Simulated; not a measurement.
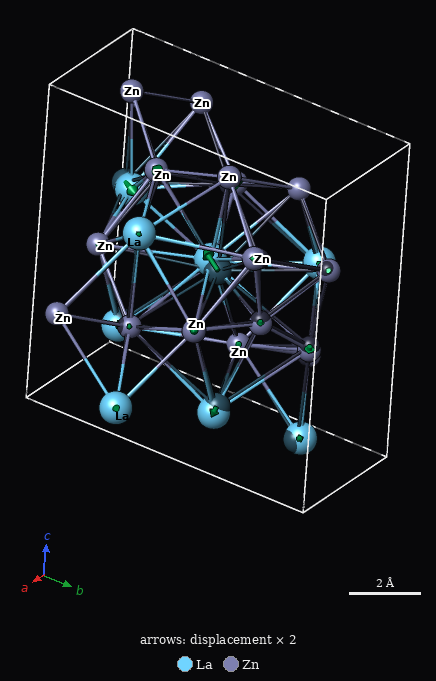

A relaxation of a defect cell of composition La8Zn17. The starting structure is drawn faded, the final one solid; green arrows show the displacements, 2 times their true length.

Style: ball-and-stick. Shown: the cell of the calculation (origin shifted), slightly off an axis.

Atoms near the defect were shaken at random by about 0.05 Å in each direction, so part of the fall in energy undoes that.

Method: DFT PBE, scalar-relativistic, plane waves, PAW.

The input:
```yaml
crystal:
  lattice:
    - [4.6905771059, -7.5707903103, 0.0]
    - [4.6905771059, 7.5707903103, 0.0]
    - [-4.6905771059, 0.0, 7.6283997286]
  atoms:
    - { symbol: La, position: [0.1443615604, 0.3943615604, 0.5387231207] }
    - { symbol: La, position: [0.8943615604, 0.6443615604, 0.0387231207] }
    - { symbol: La, position: [0.6443615604, 0.8943615604, 0.5387231207] }
    - { symbol: La, position: [0.3943615604, 0.1443615604, 0.0387231207] }
    - { symbol: La, position: [0.1056384396, 0.3556384396, 0.9612768793] }
    - { symbol: La, position: [0.8610980123, 0.6197360486, 0.4676664755] }
    - { symbol: La, position: [0.6056384396, 0.8556384396, 0.9612768793] }
    - { symbol: La, position: [0.3538496929, 0.1031721231, 0.451194702] }
    - { symbol: Zn, position: [0.0525002534, 0.1120902041, 0.1645904575] }
    - { symbol: Zn, position: [0.8114504528, 0.3726547752, 0.6696433557] }
    - { symbol: Zn, position: [0.5525002534, 0.6120902041, 0.1645904575] }
    - { symbol: Zn, position: [0.3025002534, 0.8620902041, 0.6645904575] }
    - { symbol: Zn, position: [0.8620902041, 0.3025002534, 0.1645904575] }
    - { symbol: Zn, position: [0.6115506277, 0.5605428567, 0.6666124993] }
    - { symbol: Zn, position: [0.3620902041, 0.8025002534, 0.1645904575] }
    - { symbol: Zn, position: [0.1120902041, 0.0525002534, 0.6645904575] }
    - { symbol: Zn, position: [0.1974997466, 0.6379097959, 0.3354095425] }
    - { symbol: Zn, position: [0.9474997466, 0.8879097959, 0.8354095425] }
    - { symbol: Zn, position: [0.6864975075, 0.1287844016, 0.3320064941] }
    - { symbol: Zn, position: [0.4474997466, 0.3879097959, 0.8354095425] }
    - { symbol: Zn, position: [0.3990483438, 0.4569235682, 0.3491178702] }
    - { symbol: Zn, position: [0.1379097959, 0.6974997466, 0.8354095425] }
    - { symbol: Zn, position: [0.8879097959, 0.9474997466, 0.3354095425] }
    - { symbol: Zn, position: [0.6379097959, 0.1974997466, 0.8354095425] }
    - { symbol: Zn, position: [0.5862488508, 0.3295178604, 0.4166811224] }
basis:
  ecutwfc: 420
  xc_grid: 2
kpoints:
  mp_grid: { grid: [3, 3, 3], shift: [0.0, 0.0, 0.0] }
hamiltonian:
  xc: pbe
scf:
  occupations: { method: gaussian, width: 0.05 }
output:
  forces: true
  stress: false
  eigenvalues: true
relax:
  adjacent_minimum: "off"
  f_tol: 0.03
  max_steps: 40
```

Launched with:
```bash
dft run input.yaml --threads 8 --pin off --max-ram 14336MiB --backend cpu --events-out ev --progress --plain --runs-dir out
```

Q: Describe the change and its energy.

A: After 5 geometry steps the energy has fallen by 1.789 eV per cell of the calculation. The largest force component goes from 5 to 0.024 eV/Å. The atom that moves furthest is La8 (0.46 Å along [−3 −3 1]). Largest moves by element: La 0.46 Å, Zn 0.25 Å. The cell doesn't change. Near-neighbour distances that change, for instance: La8–Zn25 2.329 → 2.806 Å, Zn12–Zn16 2.883 → 3.354 Å, La8–Zn19 3.353 → 3.816 Å, La6–Zn21 3.404 → 3.817 Å. The run took 2.5 min on 8 threads of Intel(R) Xeon(R) Platinum 8375C CPU @ 2.90GHz (Ice Lake), on a shared host, peak memory 4 GiB.
